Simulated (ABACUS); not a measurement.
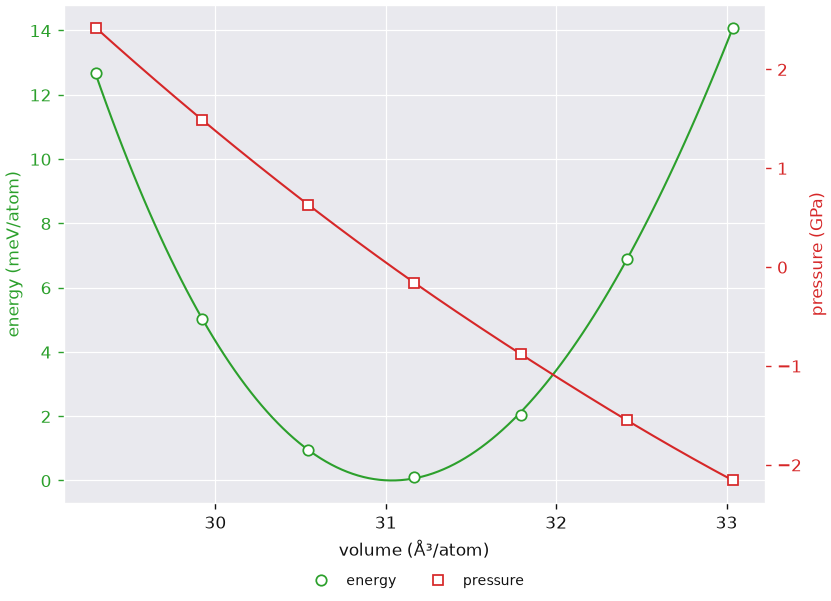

The picture above shows the energy and pressure against volume for LaMg, space group Pm-3m (No. 221).

Cell as given: a = 3.965 Å, b = 3.965 Å, c = 3.965 Å, α = 90.00°, β = 90.00°, γ = 90.00°; 2 atoms.

How it was computed, with ABACUS 3.10.1: DFT in plane waves or numerical atomic orbitals with pseudopotentials, no spin polarisation; energies at scaled volumes of the given cell, shape and fractions fixed, counted from the fit's minimum, third-order Birch-Murnaghan fit. Level: PBE.

```json
{"setting": "k mesh", "value": "7×7×7"}
{"setting": "occupations", "value": "Fermi–Dirac"}
{"setting": "smearing width", "value": "0.05 eV"}
{"setting": "potentials", "value": "PseudoDojo NC SR 0.4.1 PBE standard"}
{"setting": "wave cutoff", "value": "1510 eV"}
{"setting": "density cutoff", "value": "6041 eV"}
{"setting": "program settings", "value": "basis DZP"}
```

Give the values behind the plot as a table.

| volume (Å³/atom) | energy (meV/atom) | pressure (GPa) |
| --- | --- | --- |
| 29.30 | 12.66 | 2.42 |
| 29.92 | 5.03 | 1.49 |
| 30.54 | 0.96 | 0.63 |
| 31.17 | 0.11 | −0.16 |
| 31.79 | 2.05 | −0.88 |
| 32.41 | 6.89 | −1.55 |
| 33.04 | 14.08 | −2.16 |

Note: home made orbitals.

Timing: 8 timed runs behind this (PBE equation of state; inputs of 2 atoms) took 3.3 to 27 s of wall time each (median 4.1 s), on 4 MPI ranks of AMD EPYC 9B45 (Zen 5). Launch command: `OMP_NUM_THREADS=1 mpirun -np 4 abacus > log`. The hosts were shared with other jobs, which can slow a run.
